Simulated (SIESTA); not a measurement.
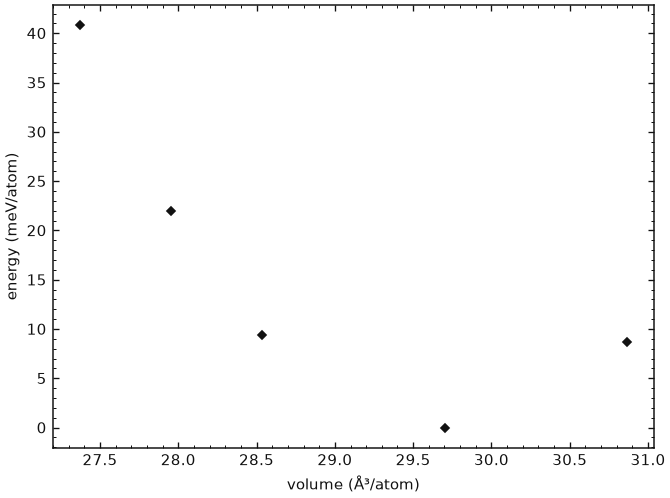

The figure shows the energy against volume for DySb, space group Fm-3m (No. 225).

The given structure:
```
CELL_PARAMETERS angstrom
0.00000 3.07650 3.07650
3.07650 0.00000 3.07650
3.07650 3.07650 0.00000
ATOMIC_POSITIONS crystal
Dy 0.00000 0.00000 0.00000
Sb 0.50000 0.50000 0.50000
```

How it was computed, with SIESTA 5.4.2: DFT in numerical atomic orbitals with pseudopotentials, collinear spins; energies at scaled volumes of the given cell, shape and fractions fixed, counted from the fit's minimum, third-order Birch-Murnaghan fit. Level: PBE, collinear spin.

k mesh 8×8×8; occupations Fermi–Dirac; smearing width 0.05 eV; potentials PseudoDojo 0.4 standard with PseudoDojo lanthanides (4f in the core), converted ; program settings basis DZP, mesh cutoff 800 Ry.

The points at volume 29.12 Å³/atom and 30.28 Å³/atom are left out of the plot. What values does the calculation give there?

```
volume (Å³/atom)  energy (meV/atom)
           29.12               2.17
           30.28               2.32
```

Keep in mind: may lie on a higher state; mulliken charges of long orbitals; short basis over semicore shells; trivalent lanthanide file without f moment.

The PBE equation of state behind this (2 atoms in its input) took 17 min of wall time on one thread of Intel Xeon Platinum 8488C (Sapphire Rapids). The host was shared with other jobs.
